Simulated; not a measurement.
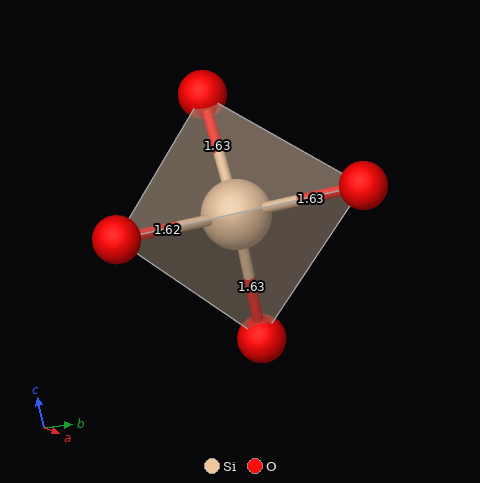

The SiO4 unit about Si1 (2a) in SiO₂. Origin: coordinates from a relaxation with DFT PBE, scalar-relativistic, plane waves, PAW.

SiO2, space group P2_1 (No. 4), a = 5.047 Å, b = 8.404 Å, c = 5.115 Å, α = 90.00°, β = 119.56°, γ = 90.00°

| site | Wyckoff | x | y | z |
| --- | --- | --- | --- | --- |
| Si1 | 2a | 0.5937 | 0.9386 | 0.3289 |
| Si2 | 2a | 0.2646 | 0.0639 | 0.6707 |
| O1 | 2a | 0.9039 | 0.0406 | 0.4348 |
| O2 | 2a | 0.3356 | 0.0012 | 0.9998 |
| O3 | 2a | 0.5311 | 0.4619 | 0.4352 |
| O4 | 2a | 0.3431 | 0.2513 | 0.6864 |

> Compute the usual distortion measures of this polyhedron.

It is closest to the tetrahedron.

```
                              measure     value
                     mean bond length   1.623 Å
  bond-length distortion index (Baur)     0.002
effective coordination number (Hoppe)      4.00
shape measure against the tetrahedron      0.01
    shape measure against the see-saw      9.42
  centre off the ligands' centroid by    0.01 Å
                    polyhedral volume   2.19 Å³
                 quadratic elongation     1.000
                  bond-angle variance  1.0 deg²
                                   τ4      0.99
```

Time and hardware: a run of the PBE cell relaxation behind this (12 atoms in its input) took 8.7 min (wall time) on 2 threads of Arm Neoverse V2, with a peak memory of 0.69 GiB. Launch command: `dft run input.yaml --threads 2 --pin off --max-ram 5120MiB --backend cpu --events-out ev --progress --plain --runs-dir out`. The host was shared, and the program was a development build.
